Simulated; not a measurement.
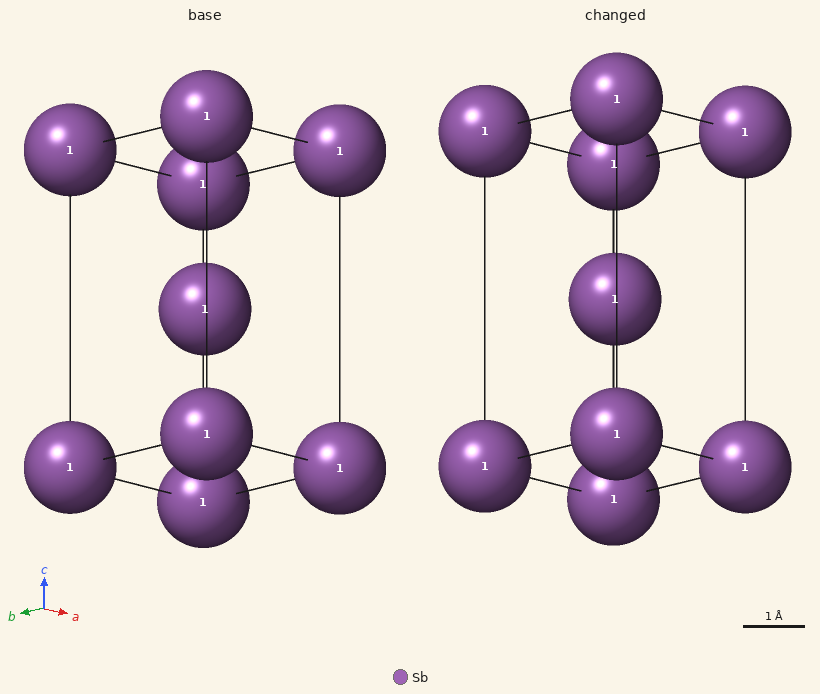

Left: a symmetric starting cell of Sb. Right: the same structure after one change, at the same scale. Style: spheres-only. Shown: the conventional cell (2 times the calculation's cell), from a free direction. Lengths and directions refer to the drawn axes.

The calculation used DFT PBEsol, scalar-relativistic, plane waves, PAW. (plane-wave cutoff 420 eV; k-point mesh 18 × 18 × 18; occupations gaussian; smearing width 0.1 eV; no spin polarisation)

> What was changed?

The cell is strained by +5.5 % along c and −3.5 % across it (volume −1.7 %), the atoms keeping their fractional coordinates. No relaxation follows. The starting cell wasn't computed here and needn't be at equilibrium, so the pressure needn't be due to the change alone.

> How do the computed properties respond?

Some distances before and after: Sb–Sb 3.153 → 3.043 Å. The space group stays I4/mmm (No. 139). The pressure is 1.3 GPa (not all of it need come from the change, since the unchanged cell can be under pressure at this level too). The principal stresses (compression positive) are −0.9 GPa along c and 2.5 GPa across it. All forces vanish by symmetry.

Run time: the PBEsol single point behind this needed 6.7 s of wall time on one thread (processor not recorded). The program was a development build.
